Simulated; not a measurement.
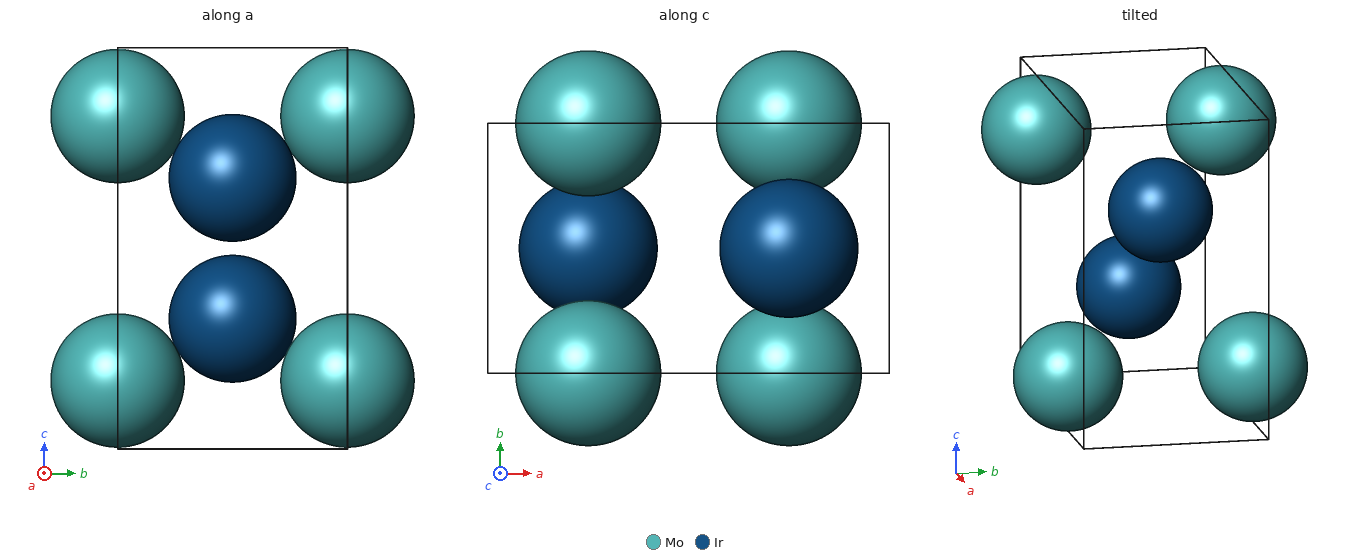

A spheres-only rendering, viewed along the a axis, along the c axis and slightly off an axis. The parallelepiped is the conventional unit cell.

State composition, symmetry and coordination.

The stoichiometry is MoIr. The structure has Pmma (No. 51) symmetry and a primitive orthorhombic lattice. In the cell are 2 Mo, 2 Ir, which makes 2 formula units. Mo is surrounded by eight Ir and four Mo in an anticuboctahedral arrangement. Ir is surrounded by eight Mo and four Ir in an anticuboctahedral arrangement.

The structure was taken from a structure as deposited in the Crystallography Open Database. Earlier steps of the study may have refined or changed the cell and positions. It went into a calculation with the program.

The PBE single point with spin-orbit coupling behind this (4 atoms in its input) needed 76 s on 4 threads of Arm Neoverse N1, with a peak memory of 1.3 GiB. The host was shared with other jobs. The program was a development build.
